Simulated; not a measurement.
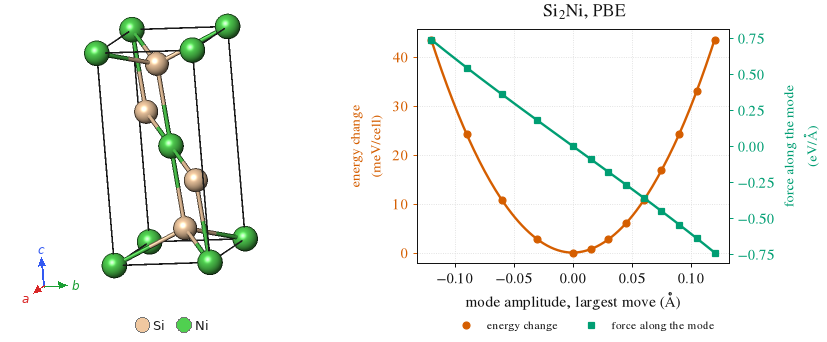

The figure shows the energy change and force along the mode against mode amplitude for Si₂Ni, space group Fm-3m (No. 225). The cell is drawn beside the plot.

Structure:
```
CELL_PARAMETERS angstrom
0.00000 -2.72341 -2.72341
-2.72341 0.00000 -2.72341
2.72341 2.72341 -5.44683
ATOMIC_POSITIONS crystal
Si 0.12500 0.12500 0.62500
Si 0.62500 0.62500 0.12500
Si 0.37500 0.37500 0.87500
Si 0.87500 0.87500 0.37500
Ni 0.50000 0.50000 0.50000
Ni 0.00000 0.00000 0.00000
```

Displacement pattern for amplitude 1 (x, y, z for each atom, in the order of the cell):
```tsv
atom	x	y	z
Si1	-0.58	0.29	-0.29
Si2	0.58	-0.29	0.29
Si3	0.58	-0.29	0.29
Si4	-0.58	0.29	-0.29
Ni5	-0.82	0.41	-0.41
Ni6	0.82	-0.41	0.41
```

Method: a normal mode of the cell frozen into a crystal at growing amplitude, by plane-wave density functional theory with PAW datasets, free energies less that of the undisturbed cell; scalar-relativistic. Level: PBE, no spin polarisation.

- wave cutoff: 420 eV
- k mesh: 12×12×14
- occupations: Gaussian
- smearing width: 0.15 eV
- k shift: (0, 0, 0) (mesh steps)
- start: relaxed

The points at mode amplitude −0.09, −0.03, 0.06 and 0.12 follow from computed ones by symmetry.

Is the given structure stable along this path?

Yes: the energy rises on both sides of the starting structure, which is therefore a minimum along this path.

Read off the course of the force along the mode.

It falls from 0.74 eV/Å at mode amplitude −0.120 Å to −0.74 eV/Å at 0.120 Å, and changes sign near 0.000 Å.

What does the calculation give for the harmonic force constant k (E = k x²/2 near the start)?

5.92 eV/Å².

Keep in mind: no spin polarisation, a magnetic state may lie lower.

Cost: 9 of the runs behind this (PBE single point; inputs of 6 atoms) took 47 to 85 s of wall time each (median 72 s), on 2 threads of Intel Xeon at 2.7 GHz. Launch command: `dft run input.yaml --threads 2 --pin off --max-ram 5120MiB --backend cpu --events-out ev --progress --plain --runs-dir out`. The hosts were shared, and the program was a development build.
